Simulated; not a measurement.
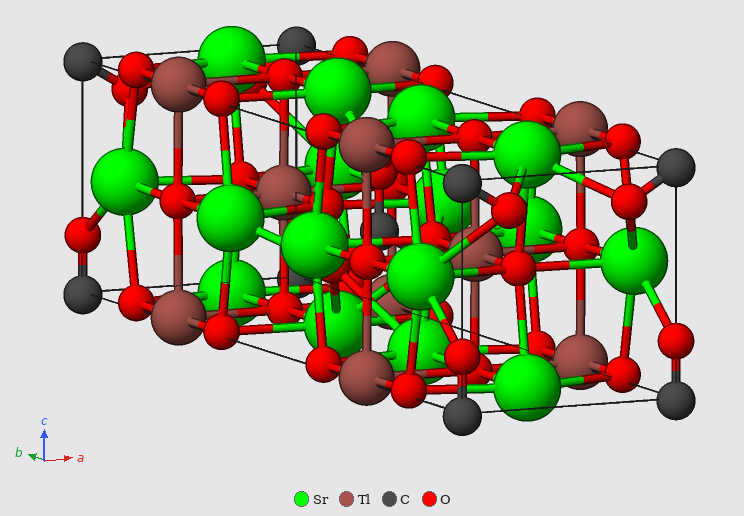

Ball-and-stick representation of a periodic structure, projected slightly off an axis. The frame is the conventional unit cell; atoms at its boundary are shown with their periodic copies.

Sr₄Tl₂CO₉, space group Imm2 (No. 44), a = 5.047 Å, b = 18.715 Å, c = 5.022 Å, α = 90.00°, β = 90.00°, γ = 90.00°. The cell started as a structure listed in the Materials Project. Earlier steps of the study may have refined or changed the cell and positions. The program was used for an electronic-structure calculation on it.

This one geometry was computed with an electronic-structure code (DFT, plane waves, PAW) at five levels of theory: r2SCAN, PBE, PBE with spin-orbit coupling, PBE0 and HSE06. It was relaxed beforehand with r2SCAN.

Which level gives the highest pressure at this volume, and what does that say about its equilibrium volume?

Answer. Highest: PBE (3.5 GPa) and PBE with spin-orbit coupling (3.3 GPa), which points to the largest equilibrium volume. Lowest, with the smallest volume: PBE0 (-1.0 GPa) and HSE06 (-0.9 GPa). Levels within 0.5 GPa of each other can't be told apart.

How does the band gap change with the level of theory?

Answer. PBE with spin-orbit coupling: a gap of 1.45 eV, indirect; PBE: a gap of 1.46 eV, indirect; r2SCAN: a gap of 1.75 eV, indirect; HSE06: a gap of 2.51 eV, indirect; PBE0: a gap of 3.22 eV, indirect.

Collect the results in a table.

Answer.
| level | cutoff (eV) | k-mesh of the run's cell | gap (eV) | pressure (GPa) |
| --- | --- | --- | --- | --- |
| r2SCAN | 500 | 8×8×8 | 1.75 | 0.0 |
| PBE | 420 | 8×8×8 | 1.46 | 3.5 |
| PBE with spin-orbit coupling | 420 | 8×8×8 | 1.45 | 3.3 |
| PBE0 | 420 | 4×4×4 | 3.22 | -1.0 |
| HSE06 | 420 | 4×4×4 | 2.51 | -0.9 |

Gaps are taken on the k-mesh, the band path or extra points of each run.

Run times: 5 timed runs behind this (inputs of 16 atoms) took 26 s to 2.7 min of wall time each (median 58 s), on one NVIDIA H100 GPU, with 2 threads of AMD EPYC 7R13 (Zen 3). Of these: r2SCAN single point, 26 s; PBE band structure, 58 s; PBE0 single point, 2.2 min; HSE06 single point, 2.7 min. The times give a sense of scale, and aren't a controlled comparison. The hosts were shared with other jobs. The program was a development build.
